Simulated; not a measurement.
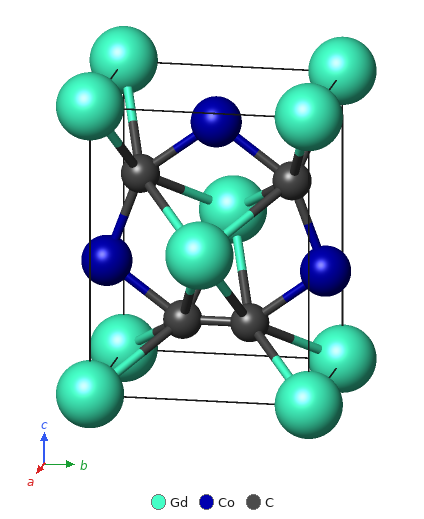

Ball-and-stick drawing of the structure, looking slightly off an axis. Atoms at the boundary of the conventional unit cell (the box) are drawn once for each face, edge or corner they touch.

What can be read from this drawing?

- The material is GdCoC₂.
- The symmetry is that of Amm2 (No. 38), on a base-centred orthorhombic lattice.
- In the cell are 2 Gd, 2 Co, 4 C, which makes 2 formula units.
- Gd is linked to eight C. The Co atoms are each bonded to four C. The neighbours of C are four Gd, two Co and one C.
- The bonds build a three-dimensional framework.

The cell started as a structure listed in the Materials Project. The cell was then strained or its atoms displaced on purpose. It went into a calculation with the program.

At this level of theory the cell isn't at rest (stretched, at -27 GPa and force components up to 1.9 eV/Å), so its distances can differ from those at equilibrium, the more so the softer the solid.

Timing: the run behind this (4 atoms in its input) took 27 s of wall time on 2 threads of Intel Xeon Platinum 8488C (Sapphire Rapids), with a peak memory of 0.74 GiB. The host was shared, and the program was a development build.
